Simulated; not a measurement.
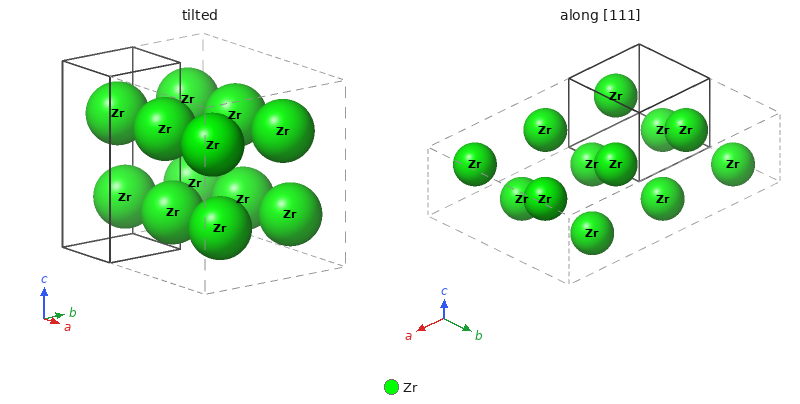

The image is a spheres-only drawing of a crystal, viewed slightly off an axis and along [111]. The structure is repeated 3×2×1 times; solid lines mark one conventional unit cell. Cell: a = 3.240 Å, b = 3.240 Å, c = 5.155 Å, α = 90.00°, β = 90.00°, γ = 120.00°.

The element is zirconium. The structure has P6_3/mmc (No. 194) symmetry and a primitive hexagonal lattice. The arrangement is known as hexagonal close-packed (Mg type). The cell holds two atoms. Zr sits among twelve Zr in an anticuboctahedral arrangement at about 3.2 Å.

It derives from a structure as deposited in the Crystallography Open Database, with elements exchanged, so it need not be a known form of the compound. The geometry comes from a coarse first relaxation with DFT r2SCAN, scalar-relativistic, plane waves, PAW.

Cost: the r2SCAN cell relaxation behind this (2 atoms in its input) took 16 s of wall time on one thread of Arm Neoverse V1, with a peak memory of 0.43 GiB. The host was shared with other jobs. The program was a development build.
